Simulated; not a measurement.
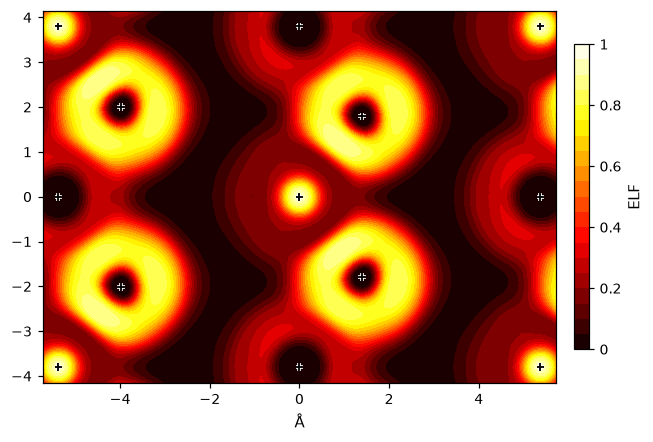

The electron localisation function on a plane through atoms (crosses mark nuclei in the plane).

These are results of DFT PBEsol, scalar-relativistic, plane waves, PAW, not measurements.

Candidates:
A. BiTe, a = 6.42 Å, b = 9.04 Å, c = 9.01 Å, α = 90.00°, β = 90.00°, γ = 90.00°. Space group Immm; a generated structure, not necessarily the stable one.
B. ZnCu2SnS4, a = 5.37 Å, b = 5.37 Å, c = 10.75 Å, α = 90.00°, β = 90.00°, γ = 90.00°. Space group I-4; computed without spin polarisation.

Which system is this?

Answer. Candidate B: ZnCu2SnS4 on the (110) plane of the conventional cell, which holds Cu, Sn and S. Cu–S (2.27 Å): the ELF peaks at about 0.90 in the valence shell of S, 0.8 Å from its nucleus, and is about 0.45 at the midpoint. Sn–S (2.45 Å): the ELF peaks at about 0.85 in the valence shell of S, 0.9 Å from its nucleus, and is about 0.55 at the midpoint.

Of two timed runs behind this (PBEsol cell relaxation; inputs of 8 to 16 atoms), the shorter took 3.7 min of wall time and the longer 51 min, on 4 threads of Arm Neoverse V1 or Arm Neoverse V2. The hosts were shared with other jobs. The program was a development build.
